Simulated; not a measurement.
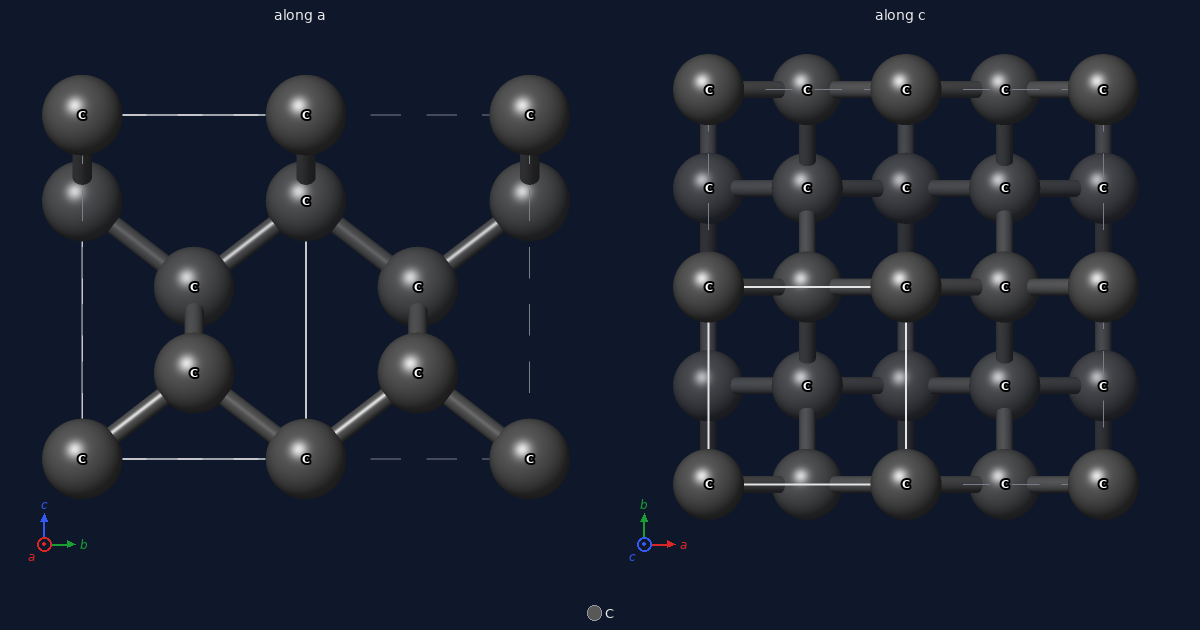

Shown here is a ball-and-stick view of the crystal, taken along the a axis and along the c axis. The solid frame is a single conventional unit cell within a 2×2×1 block.

C, space group I4_1/amd (No. 141), a = 2.32 Å, b = 2.32 Å, c = 3.57 Å, α = 90.00°, β = 90.00°, γ = 90.00°.

Electronic-structure method: unnamed code, DFT PBEsol, scalar-relativistic, plane waves, PAW. Parameters: a 420 eV plane-wave basis, k-points about 0.27 Å⁻¹ apart, Gaussian smearing of 0.05 eV, no spin polarisation.

Q: How large a gap does the method give, if there is one?

A: An insulator at this level, with a gap of 3.26 eV on the k-mesh (the true edges may lie between mesh points, so the gap can be somewhat smaller).

Q: Give the pressure and its sign.

A: The computed pressure is 92.8 GPa (compressed: it would expand). The stress isn't hydrostatic: its largest component is 125.7 GPa in size.

Origin of the cell: a structure as deposited in the Crystallography Open Database. The cell was then strained or its atoms displaced on purpose. It went into a calculation with the program.

At this level of theory the cell isn't at rest (compressed, at 93 GPa), so its distances can differ from those at equilibrium, the more so the softer the solid.

Run time: the PBEsol single point behind this (2 atoms in its input) took 0.6 s (wall time) on one thread (processor not recorded). The program was a development build.
